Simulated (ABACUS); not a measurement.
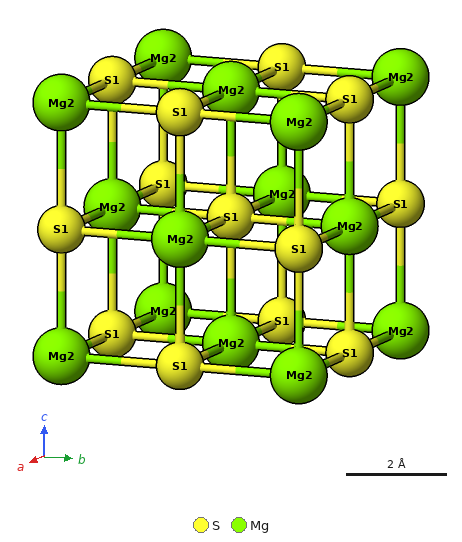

Figure 1. The structure as given in the input (ball-and-stick view of the cell 4 times as large as that of the calculation, set on its symmetry axes, seen slightly off an axis; atoms are numbered from 1 in the order of the input). Near neighbours in the crystal (not all of them lie inside the picture): S has 6 Mg at 2.60 Å; Mg has 6 S at 2.60 Å.

Geometry relaxation, with input and output: MgS (part 1 of 3)

The run: geometry relaxation of MgS (Fm-3m, 2 atoms in the cell). Method and program: Kohn-Sham DFT of a periodic cell, PBE, SG15 ONCV 1.2 PBE, no spin polarisation (ABACUS 3.10.1).

The structure derives from an entry of the Crystallography Open Database.

**Output**
```
ABACUS v3.10.1

               Atomic-orbital Based Ab-initio Computation at UStc

 ------------------------------------------------------------------------------------

 READING GENERAL INFORMATION
                           global_out_dir = OUT.MgS/
                           global_in_card = INPUT
                               pseudo_dir = ./
                              orbital_dir = ./
                                    DSIZE = 4
                                    GSIZE = 1

 READING UNITCELL INFORMATION
                                    ntype = 2
                  lattice constant (Bohr) = 1.88973
              lattice constant (Angstrom) = 1

 READING ATOM TYPE 1
                               atom label = S
                      L=0, number of zeta = 2
                      L=1, number of zeta = 2
                      L=2, number of zeta = 1
             number of atom for this type = 1

 READING ATOM TYPE 2
                               atom label = Mg
                      L=0, number of zeta = 3
                      L=1, number of zeta = 2
                      L=2, number of zeta = 1
             number of atom for this type = 1

                        TOTAL ATOM NUMBER = 2
DIRECT COORDINATES
    atom                   x                   y                   z     mag                  vx                  vy                  vz
taud_S1            0.5000000000        0.5000000000        0.5000000000  0.0000        0.0000000000        0.0000000000        0.0000000000
taud_Mg1            0.0000000000        0.0000000000        0.0000000000  0.0000        0.0000000000        0.0000000000        0.0000000000

                          Volume (Bohr^3) = 245.048
                             Volume (A^3) = 36.3123

 Lattice vectors: (Cartesian coordinate: in unit of a_0)
                   -0             +2.6283             +2.6283
              +2.6283                  -0             +2.6283
              +2.6283             +2.6283                  +0
 Reciprocal vectors: (Cartesian coordinate: in unit of 2 pi/a_0)
            -0.190237           +0.190237           +0.190237
            +0.190237           -0.190237           +0.190237
            +0.190237           +0.190237           -0.190237
 The esolver type has been set to : ksdft_lcao

                PAO radial cut off (Bohr) = 7

 Read in pseudopotential file is S_ONCV_PBE-1.2.upf
                     pseudopotential type = NC
          exchange-correlation functional = PBE
                 nonlocal core correction = 0
                        valence electrons = 6
                                     lmax = 1
                           number of zeta = 0
                     number of projectors = 4
                           L of projector = 0
                           L of projector = 0
                           L of projector = 1
                           L of projector = 1
                PAO radial cut off (Bohr) = 7

 Read in pseudopotential file is Mg_ONCV_PBE-1.2.upf
                     pseudopotential type = NC
          exchange-correlation functional = PBE
                 nonlocal core correction = 0
                        valence electrons = 10
                                     lmax = 1
                           number of zeta = 0
                     number of projectors = 4
                           L of projector = 0
                           L of projector = 0
                           L of projector = 1
                           L of projector = 1
     initial pseudo atomic orbital number = 0

 SETUP THE ELECTRONS NUMBER
             electron number of element S = 6
       total electron number of element S = 6
            electron number of element Mg = 10
      total electron number of element Mg = 10
            AUTOSET number of electrons:  = 16
                           occupied bands = 8
                                   NLOCAL = 27
                                   NBANDS = 12
                                   NBANDS = 12
                                   NLOCAL = 27

%%%%%%%%%%%%%%%%%%%%%%%%%%%%%%%%%%%%%%%%%%%%%%%%%%%%%%%%%%%%%%%%%%%%%%%%%%%%%%%%%%%%%%%%%%%%%%%%%%%%%%%%%%
 Warning: the number of valence electrons in pseudopotential > 2 for Mg: [Ne] 3s2
 Pseudopotentials with additional electrons can yield (more) accurate outcomes, but may be less efficient.
 If you're confident that your chosen pseudopotential is appropriate, you can safely ignore this warning.
%%%%%%%%%%%%%%%%%%%%%%%%%%%%%%%%%%%%%%%%%%%%%%%%%%%%%%%%%%%%%%%%%%%%%%%%%%%%%%%%%%%%%%%%%%%%%%%%%%%%%%%%%%

 SETUP THE PLANE WAVE BASIS
 energy cutoff for charge/potential (unit:Ry) = 400
            fft grid for charge/potential = [ 45, 45, 45 ]
                        fft grid division = [ 3, 3, 3 ]
        big fft grid for charge/potential = [ 15, 15, 15 ]
                                     nbxx = 900
                                     nrxx = 24300

 SETUP PLANE WAVES FOR CHARGE/POTENTIAL
                    number of plane waves = 33079
                         number of sticks = 1369

 PARALLEL PW FOR CHARGE/POTENTIAL
     PROC   COLUMNS(POT)             PW
        1            343           8271
        2            342           8269
        3            342           8270
        4            342           8269
 --------------- sum -------------------
        4           1369          33079
                            number of |g| = 334
                                  max |g| = 36.0454
                                  min |g| = 0.108571

----------- Double Check Mixing Parameters Begin ------------
mixing_type: broyden
mixing_beta: 0.7
mixing_gg0: 1
mixing_gg0_min: 0.1
mixing_ndim: 8
----------- Double Check Mixing Parameters End ------------

 LATTICE VECTORS: (CARTESIAN COORDINATE: IN UNIT OF A0)
                   -0             +2.6283             +2.6283
              +2.6283                  -0             +2.6283
              +2.6283             +2.6283                  +0
                       right hand lattice = 1
                                   NORM_A = 3.71698
                                   NORM_B = 3.71698
                                   NORM_C = 3.71698
                           ALPHA (DEGREE) = 60
                           BETA  (DEGREE) = 60
                           GAMMA (DEGREE) = 60

 The lattice vectors have been changed (STRU_SIMPLE.cif)

(for optimal symmetric configuration:)
                             BRAVAIS TYPE = 3
                     BRAVAIS LATTICE NAME = 03. Cubic F (face-centered)
                                    ibrav = 3
                                    IBRAV = 3
                                  BRAVAIS = FACE CENTERED CUBIC
                       LATTICE CONSTANT A = 5.2566
Original cell was already a primitive cell.
                        ROTATION MATRICES = 48
              PURE POINT GROUP OPERATIONS = 48
                   SPACE GROUP OPERATIONS = 48
                              POINT GROUP = O_h
               POINT GROUP IN SPACE GROUP = O_h

 SETUP K-POINTS
                                    nspin = 1
                   Input type of k points = Monkhorst-Pack(Gamma)
                                   nkstot = 512
                       right hand lattice = 1
(for reciprocal lattice: )
                             BRAVAIS TYPE = 2
                     BRAVAIS LATTICE NAME = 02. Cubic I (body-centered)
                                    ibrav = 2
                       right hand lattice = 1
(for k-lattice: )
                             BRAVAIS TYPE = 2
                     BRAVAIS LATTICE NAME = 02. Cubic I (body-centered)
                                    ibrav = 2
                       right hand lattice = 1
                        ROTATION MATRICES = 48
                               nkstot_ibz = 29
K-POINTS REDUCTION ACCORDING TO SYMMETRY
     IBZ    DIRECT_X    DIRECT_Y    DIRECT_Z  WEIGHT  ibz2bz
       1  0.00000000  0.00000000  0.00000000  0.0020       0
       2  0.12500000  0.12500000  0.12500000  0.0156       1
       3  0.25000000  0.25000000  0.25000000  0.0156       2
       4  0.37500000  0.37500000  0.37500000  0.0156       3
       5  0.50000000  0.50000000  0.50000000  0.0078       4
       6  0.12500000  0.12500000  0.00000000  0.0117       9
       7  0.25000000  0.25000000  0.12500000  0.0469      10
       8  0.37500000  0.37500000  0.25000000  0.0469      11
       9  0.50000000  0.50000000  0.37500000  0.0469      12
      10  0.50000000  0.37500000  0.37500000  0.0469      13
      11  0.37500000  0.25000000  0.25000000  0.0469      14
      12  0.12500000  0.12500000  0.25000000  0.0234      15
      13  0.25000000  0.25000000  0.00000000  0.0117      18
      14  0.37500000  0.37500000  0.12500000  0.0469      19
      15  0.50000000  0.50000000  0.25000000  0.0469      20
      16 -0.37500000  0.37500000  0.37500000  0.0469      21
      17  0.50000000  0.25000000  0.25000000  0.0234      22
      18  0.37500000  0.37500000  0.00000000  0.0117      27
      19  0.50000000  0.50000000  0.12500000  0.0469      28
      20 -0.25000000  0.37500000  0.37500000  0.0234      29
      21  0.50000000  0.50000000  0.00000000  0.0059      36
      22  0.37500000  0.25000000  0.12500000  0.0469      83
      23  0.50000000  0.37500000  0.25000000  0.0938      84
      24  0.50000000  0.37500000 -0.37500000  0.0469      85
      25  0.50000000  0.37500000  0.12500000  0.0469      92
      26  0.50000000  0.37500000 -0.25000000  0.0938      93
      27 -0.37500000  0.37500000  0.25000000  0.0469      94
      28 -0.12500000  0.50000000  0.37500000  0.0234     101
      29  0.50000000  0.25000000 -0.25000000  0.0117     166

                               nkstot now = 29
[... K-POINTS DIRECT COORDINATES: 29 rows ...]

           k-point number in this process = 29
       minimum distributed K point number = 29
[... stars of the k points ...]

[... K-POINTS CARTESIAN COORDINATES: 29 rows ...]

[... K-POINTS DIRECT COORDINATES: 29 rows ...]

 SETUP PLANE WAVES FOR WAVE FUNCTIONS
     energy cutoff for wavefunc (unit:Ry) = 100
              fft grid for wave functions = [ 45, 45, 45 ]
                    number of plane waves = 5209
                         number of sticks = 397

 PARALLEL PW FOR WAVE FUNCTIONS
     PROC   COLUMNS(POT)             PW
        1             99           1302
        2             99           1302
        3             99           1302
        4            100           1303
 --------------- sum -------------------
        4            397           5209

 SET NONLOCAL PSEUDOPOTENTIAL PROJECTORS
 SET NONLOCAL PSEUDOPOTENTIAL PROJECTORS
 max number of nonlocal projetors among all species is 4

 -------------------------------------------
 SELF-CONSISTENT
 -------------------------------------------

 SETUP SEARCHING RADIUS FOR PROGRAM TO SEARCH ADJACENT ATOMS
                  longest orb rcut (Bohr) = 8
   longest nonlocal projector rcut (Bohr) = 2.54
                     search radius (Bohr) = 21.1
              searching radius is (Bohr)) = 21.1
         searching radius unit is (Bohr)) = 1.89
                         PeriodicBoundary = 1
                        Radius(unit:lat0) = 11.2
                                   glayer = [ 5, 5, 5 ]
                             glayer_minus = [ 4, 4, 4 ]

Find the coordinate range of the input atom(unit:lat0).
                                  min_tau = [ -21, -21, -21 ]
                                  max_tau = [ 23.7, 23.7, 23.7 ]
                                BoxNumber = [ 9, 9, 9 ]

 SETUP EXTENDED REAL SPACE GRID FOR GRID INTEGRATION
                          real space grid = [ 45, 45, 45 ]
                 big cell numbers in grid = [ 15, 15, 15 ]
             meshcell numbers in big cell = [ 3, 3, 3 ]
                        extended fft grid = [ 21, 21, 21 ]
                dimension of extened grid = [ 58, 58, 58 ]
                            UnitCellTotal = 125
              Atom number in sub-FFT-grid = 2
    Local orbitals number in sub-FFT-grid = 27
                                ParaV.nnr = 16660
                                 init_chg = atomic

 LCAO ALGORITHM --------------- ION=   1  ELEC=   1--------------------------------

 Density error is 0.0849792087591
----------------------------------------------------------
     Energy           Rydberg                 eV
----------------------------------------------------------
 E_KohnSham     -129.2745336671      -1758.8702641649
 E_Harris       -130.6322233558      -1777.3425800481
 E_Fermi        0.5276865117         7.1795433170
----------------------------------------------------------

 LCAO ALGORITHM --------------- ION=   1  ELEC=   2--------------------------------

 Density error is 0.0255066768091
----------------------------------------------------------
     Energy           Rydberg                 eV
----------------------------------------------------------
 E_KohnSham     -129.2995066743      -1759.2100393592
 E_Harris       -129.6126598532      -1763.4707069388
 E_Fermi        0.6022782029         8.1944153405
----------------------------------------------------------

 LCAO ALGORITHM --------------- ION=   1  ELEC=   3--------------------------------

 Density error is 0.00932410510736
----------------------------------------------------------
     Energy           Rydberg                 eV
----------------------------------------------------------
 E_KohnSham     -129.2998738274      -1759.2150347331
 E_Harris       -129.4391621594      -1761.1101497135
 E_Fermi        0.5931625566         8.0703906096
----------------------------------------------------------

 LCAO ALGORITHM --------------- ION=   1  ELEC=   4--------------------------------

 Density error is 0.0006299185684
----------------------------------------------------------
     Energy           Rydberg                 eV
```
